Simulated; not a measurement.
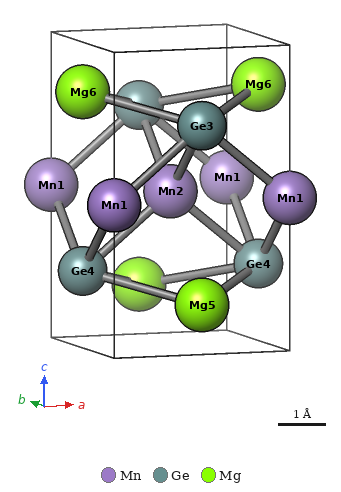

Figure 1. The input geometry of the first run (ball-and-stick view of the cell of the calculation, seen slightly off an axis; atoms are numbered from 1 in the order of the input).

## MgMnGe: a changed input and its effect

System: MgMnGe (P4/nmm, 6 atoms in the cell).
Method of the first run: DFT, PBE, PAW, plane waves, scalar-relativistic, spin-polarised.

The structure derives from an entry of the Crystallography Open Database. Text and figures count atoms from 1; the logs count them from 0 in places.

**Input, the first run**
```yaml
crystal:
  lattice:
    - [3.97, 0.0, 0.0]
    - [0.0, 3.97, 0.0]
    - [0.0, 0.0, 6.552]
  atoms:
    - { symbol: Mn, position: [0.0, 0.0, 0.5], spin: 4.5 }
    - { symbol: Mn, position: [0.5, 0.5, 0.5], spin: 4.5 }
    - { symbol: Ge, position: [0.5, 0.0, 0.7483] }
    - { symbol: Ge, position: [0.0, 0.5, 0.2517] }
    - { symbol: Mg, position: [0.5, 0.0, 0.1623] }
    - { symbol: Mg, position: [0.0, 0.5, 0.8377] }
magnetization:
  spin_polarized: true
hamiltonian:
  xc: pbe
  pseudopotentials: { kind: paw }
basis:
  ecutwfc: 420
kpoints:
  mp_grid: { grid: [6, 6, 4] }
scf:
  occupations: { method: fermi_dirac, width: 0.1 }
  lower_state_search: "off"
  algorithm: density_mixing
  mixing: { spin_hold: "off" }
output:
  forces: true
  stress: true
  write_density: true
  write_potential: true
  elf: true
  volumetric_format: npy
```

Command:
```bash
dft run input.yaml --threads 2 --pin off --max-ram 5120MiB --backend cpu --events-out ev --progress --plain --runs-dir out
```

Hardware: 2 threads of Arm Neoverse V1, 24 GiB of memory available, shared host.

**Output, shortened to warnings, some set-up lines, iterations and results (the first run)**
```
Basis set: ecut = 420 eV, 2045 PW (Γ), exchange–correlation on 54×54×90 points (8 copies of the dense FFT grid, shifted against one another)
Symmetry: 16 space group operations
k-points: 30 of 144
Initial density: superposition of atomic densities (chi_scale 0.1, normalization cell, long waves kept (reshape's long-wave potential 0.05 eV rms))
[...]
SCF iter   1: F=—  HF=-20239.884374 eV  |F-HF|=—  |Δ(HF+E_count)|=         —  Δρ=1.59e-1 (↑2.64e-2 ↓1.59e-1)  dr2=5.51e1  dr2_m=5.88e0  M=4.927 μB ∫|m|=5.647 μB  β_m=0.30  …
SCF iter   2: F=—  HF=-20236.784180 eV  |F-HF|=—  |Δ(HF+E_count)|=    3.10e0  Δρ=6.75e-2 (↑6.75e-2 ↓3.81e-2)  dr2=4.59e0  dr2_m=2.29e0  M=5.793 μB ∫|m|=6.495 μB  β_m=0.32  …
SCF iter   3: F=—  HF=-20236.684139 eV  |F-HF|=—  |Δ(HF+E_count)|=   1.00e-1  Δρ=3.97e-2 (↑3.22e-2 ↓3.97e-2)  dr2=4.63e0  dr2_m=1.07e0  M=5.544 μB ∫|m|=6.364 μB  β_m=0.48  …
SCF iter   4: F=—  HF=-20236.421259 eV  |F-HF|=—  |Δ(HF+E_count)|=   2.63e-1  Δρ=1.21e-2 (↑1.21e-2 ↓1.00e-2)  dr2=6.31e-1  dr2_m=8.92e-2  M=5.124 μB ∫|m|=6.055 μB  β_m=0.60  …
SCF iter   5: F=—  HF=-20236.321348 eV  |F-HF|=—  |Δ(HF+E_count)|=   9.99e-2  Δρ=3.84e-3 (↑3.60e-3 ↓3.84e-3)  dr2=6.19e-2  dr2_m=3.96e-3  M=4.874 μB ∫|m|=5.783 μB  β_m=0.72  …
[... 5 lines ...]
SCF iter  11: F=—  HF=-20236.318995 eV  |F-HF|=—  |Δ(HF+E_count)|=   3.21e-6  Δρ=6.97e-5 (↑6.97e-5 ↓4.15e-5)  dr2=7.70e-6  dr2_m=1.85e-6  M=4.825 μB ∫|m|=5.689 μB  β_m=0.94  …
SCF iter  12: F=—  HF=-20236.318995 eV  |F-HF|=—  |Δ(HF+E_count)|=   1.57e-7  Δρ=2.23e-5 (↑1.30e-5 ↓2.23e-5)  dr2=1.19e-6  dr2_m=6.00e-8  M=4.828 μB ∫|m|=5.693 μB  β_m=0.90  …
SCF iter  13: F=—  HF=-20236.318995 eV  |F-HF|=—  |Δ(HF+E_count)|=   2.03e-7  Δρ=1.46e-5 (↑1.46e-5 ↓1.14e-5)  dr2=8.02e-7  dr2_m=4.14e-9  M=4.829 μB ∫|m|=5.693 μB  β_m=0.95  …
SCF iter  14: F=-20236.318995 eV  HF=-20236.318995 eV  |F-HF|=2.11e-8  |Δ(HF+E_count)|=   9.44e-8  Δρ=2.43e-6 (↑2.43e-6 ↓2.31e-6)  dr2=3.91e-8  dr2_m=1.11e-10  M=4.829 μB …
SCF 1 converged in 14 iterations: F = -20236.318995 eV  dr2 = 3.91e-8
SCF converged after 14 iterations
Magnetization: 4.8290 μB (41.4145 up, 36.5855 down)
Absolute magnetization: 5.7001 μB (∫|ρ↑−ρ↓|, with the PAW one-centre terms)
Spin contamination: 0.2824 ħ² per cell (⟨S²⟩ above its minimum at these occupations)
Per-site moments (μB) at R_I (Å): [(2.4880368700705877, 1.0586797565090298), (2.488036870070587, 1.0586797565090298), (-0.09244657954538074, 1.0586797565090298), (-0.09244657954538077, 1.0586797565090298), (-0.02198062222170354, 1.1189178), (-0.021980622221703813, 1.1189178)]
Free energy (F): -20236.318995 eV
Harris-Foulkes:  -20236.318995 eV  (|F-HF|=2.11e-8)
Internal energy: -20236.182808 eV  (E = F + TS)
E sigma→0 (E₀):  -20236.250902 eV
Entropy (-TS):   -0.136187 eV (-22.698 meV/atom)
Fermi energy:    10.599726 eV
--- Per-component energies (eV) ---
  E_band       = -1438.513529
  E_kinetic    = 984.094685
  E_local      = -12484.409792  (includes V_loc(G=0)·N_el)
  E_nonlocal   = 1515.378326
  E_hartree    = 5163.611945
  E_xc         = -436.284020
  E_vxc        = -494.888715  (∫ρ·V_xc dr)
  E_paw        = -7228.449482  (= ΣΔE_a)
  E_vpaw       = -1285.924834  (= ΣTr[D̂ρ^β])
  E_aug_tail   = 0.000528  (compensation charges beyond the density's cutoff)
  E_ewald      = -7750.124998
  E_smearing   = -0.136187  (= −TS)
  E_closure    = -0.000000  (closes the sum)
  Σ components = -20236.318995   (vs F -20236.318995, Δ=0.00e0)
--- Forces (eV/Å), atoms counted from 1 ---
  atom   1  Mn     0.00000000     0.00000000     0.00000000
  atom   2  Mn     0.00000000     0.00000000     0.00000000
  atom   3  Ge     0.00000000     0.00000000    -0.73178095
  atom   4  Ge     0.00000000     0.00000000     0.73178095
  atom   5  Mg     0.00000000     0.00000000     0.36716840
  atom   6  Mg     0.00000000     0.00000000    -0.36716840
  max |Σ_I F_I| component: 0.00e0 eV/Å
--- Stress (GPa, compression-positive) ---
       -4.271963       0.000000       0.000000
        0.000000      -4.271963       0.000000
        0.000000       0.000000      -2.687255
  P = ⅓ Tr σ = -3.7437 GPa (-37.437 kbar)
```

The input of the second run differs as follows (lines with − go, lines with + come):
```diff
-  algorithm: density_mixing
-  mixing: { spin_hold: "off" }
```

How does the second run compare with the first run?

The energy is the same within 0.01 meV per atom. The number of SCF iterations is the same.

**Output, shortened to warnings, some set-up lines, iterations and results (the second run)**
```
Basis set: ecut = 420 eV, 2045 PW (Γ), exchange–correlation on 54×54×90 points (8 copies of the dense FFT grid, shifted against one another)
Symmetry: 16 space group operations
k-points: 30 of 144
Initial density: superposition of atomic densities (chi_scale 0.1, normalization cell, long waves kept (reshape's long-wave potential 0.05 eV rms))
[...]
SCF iter   1: F=—  HF=-20240.366599 eV  |F-HF|=—  |Δ(HF+E_count)|=         —  Δρ=1.48e-1 (↑2.69e-2 ↓1.48e-1)  dr2=5.25e1  dr2_m=4.61e0  M=4.966 μB ∫|m|=5.869 μB  β_m=0.30  …
SCF iter   2: F=—  HF=-20236.799899 eV  |F-HF|=—  |Δ(HF+E_count)|=    3.57e0  Δρ=6.64e-2 (↑6.64e-2 ↓4.23e-2)  dr2=4.28e0  dr2_m=2.47e0  M=6.260 μB ∫|m|=7.067 μB  β_m=0.30  …
SCF iter   3: F=—  HF=-20236.634674 eV  |F-HF|=—  |Δ(HF+E_count)|=   1.65e-1  Δρ=4.11e-2 (↑3.99e-2 ↓4.11e-2)  dr2=3.98e0  dr2_m=1.39e0  M=6.021 μB ∫|m|=6.896 μB  β_m=0.62  …
SCF iter   4: F=—  HF=-20236.697069 eV  |F-HF|=—  |Δ(HF+E_count)|=   6.24e-2  Δρ=5.07e-2 (↑5.07e-2 ↓8.99e-3)  dr2=2.36e0  dr2_m=5.64e-1  M=5.490 μB ∫|m|=6.361 μB  β_m=0.62  …
SCF iter   5: F=—  HF=-20236.339169 eV  |F-HF|=—  |Δ(HF+E_count)|=   3.58e-1  Δρ=5.94e-3 (↑5.94e-3 ↓3.63e-3)  dr2=1.17e-1  dr2_m=1.24e-2  M=4.976 μB ∫|m|=5.905 μB  β_m=0.81  …
[... 5 lines ...]
SCF iter  11: F=—  HF=-20236.319025 eV  |F-HF|=—  |Δ(HF+E_count)|=   2.20e-6  Δρ=1.64e-4 (↑1.64e-4 ↓8.76e-5)  dr2=8.38e-5  dr2_m=1.59e-6  M=4.825 μB ∫|m|=5.689 μB  β_m=0.91  …
SCF iter  12: F=—  HF=-20236.318995 eV  |F-HF|=—  |Δ(HF+E_count)|=   3.06e-5  Δρ=2.64e-5 (↑2.64e-5 ↓1.43e-5)  dr2=9.91e-7  dr2_m=2.67e-7  M=4.827 μB ∫|m|=5.691 μB  β_m=0.93  …
SCF iter  13: F=—  HF=-20236.318995 eV  |F-HF|=—  |Δ(HF+E_count)|=   2.40e-7  Δρ=9.29e-6 (↑9.29e-6 ↓4.69e-6)  dr2=1.74e-7  dr2_m=2.57e-8  M=4.829 μB ∫|m|=5.693 μB  β_m=0.96  …
SCF iter  14: F=-20236.318995 eV  HF=-20236.318995 eV  |F-HF|=1.24e-8  |Δ(HF+E_count)|=   3.01e-9  Δρ=1.99e-6 (↑1.94e-6 ↓1.99e-6)  dr2=1.56e-8  dr2_m=1.73e-10  M=4.829 μB …
SCF 1 converged in 14 iterations: F = -20236.318995 eV  dr2 = 1.56e-8
SCF converged after 14 iterations
Magnetization: 4.8289 μB (41.4144 up, 36.5856 down)
Absolute magnetization: 5.7000 μB (∫|ρ↑−ρ↓|, with the PAW one-centre terms)
Spin contamination: 0.2824 ħ² per cell (⟨S²⟩ above its minimum at these occupations)
Per-site moments (μB) at R_I (Å): [(2.4880021920945783, 1.0586797565090298), (2.488002192094578, 1.0586797565090298), (-0.09244509795359926, 1.0586797565090298), (-0.09244509795359881, 1.0586797565090298), (-0.021980979564537716, 1.1189178), (-0.02198097956453781, 1.1189178)]
Free energy (F): -20236.318995 eV
Harris-Foulkes:  -20236.318995 eV  (|F-HF|=1.24e-8)
Internal energy: -20236.182808 eV  (E = F + TS)
E sigma→0 (E₀):  -20236.250901 eV
Entropy (-TS):   -0.136187 eV (-22.698 meV/atom)
Fermi energy:    10.599716 eV
--- Per-component energies (eV) ---
  E_band       = -1438.515594
  E_kinetic    = 984.094867
  E_local      = -12484.411012  (includes V_loc(G=0)·N_el)
  E_nonlocal   = 1515.377365
  E_hartree    = 5163.613473
  E_xc         = -436.284155
  E_vxc        = -494.888891  (∫ρ·V_xc dr)
  E_paw        = -7228.448876  (= ΣΔE_a)
  E_vpaw       = -1285.923948  (= ΣTr[D̂ρ^β])
  E_aug_tail   = 0.000528  (compensation charges beyond the density's cutoff)
  E_ewald      = -7750.124998
  E_smearing   = -0.136187  (= −TS)
  E_closure    = 0.000000  (closes the sum)
  Σ components = -20236.318995   (vs F -20236.318995, Δ=0.00e0)
--- Forces (eV/Å), atoms counted from 1 ---
  atom   1  Mn     0.00000000     0.00000000     0.00000000
  atom   2  Mn     0.00000000     0.00000000    -0.00000000
  atom   3  Ge     0.00000000     0.00000000    -0.73181152
  atom   4  Ge     0.00000000     0.00000000     0.73181152
  atom   5  Mg     0.00000000     0.00000000     0.36720199
  atom   6  Mg     0.00000000     0.00000000    -0.36720199
  max |Σ_I F_I| component: 0.00e0 eV/Å
--- Stress (GPa, compression-positive) ---
       -4.272217       0.000000       0.000000
        0.000000      -4.272217       0.000000
        0.000000       0.000000      -2.687548
  P = ⅓ Tr σ = -3.7440 GPa (-37.440 kbar)
```

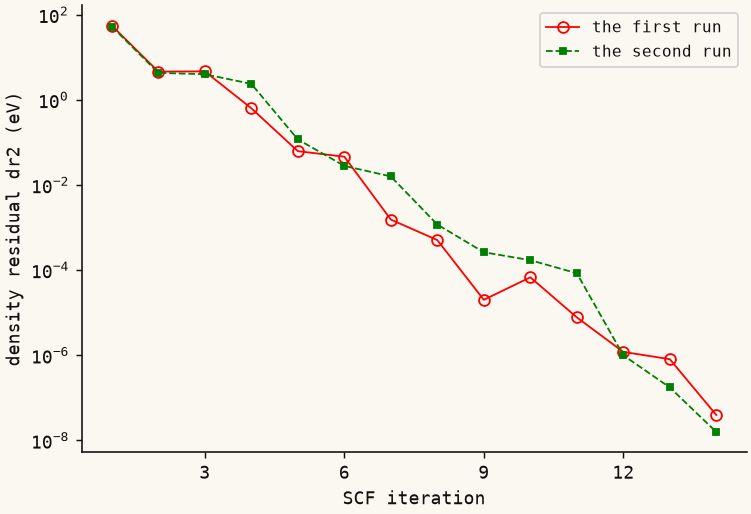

Figure 2. Convergence of the two runs: density residual dr2 against the SCF iteration. The first run takes 14 iterations in all, and the second run takes 14.

**The two runs side by side**

| quantity | the first run | the second run |
| --- | --- | --- |
| outcome | converged | converged |
| free energy per atom (eV) | −3372.7198 | −3372.7198 |
| energy per atom, smearing taken to zero (eV) | −3372.7085 | −3372.7085 |
| net moment of the cell (μB) | 4.83 | 4.83 |
| absolute moment of the cell (μB) | 5.70 | 5.70 |
| pressure (GPa) | −3.74 | −3.74 |
| largest force (eV/Å) | 0.732 | 0.732 |
| SCF iterations | 14 | 14 |
| irreducible k-points | 30 | 30 |
| plane waves at Γ | 2045 | 2045 |
| wall time (shared host) | 19 s | 18 s |
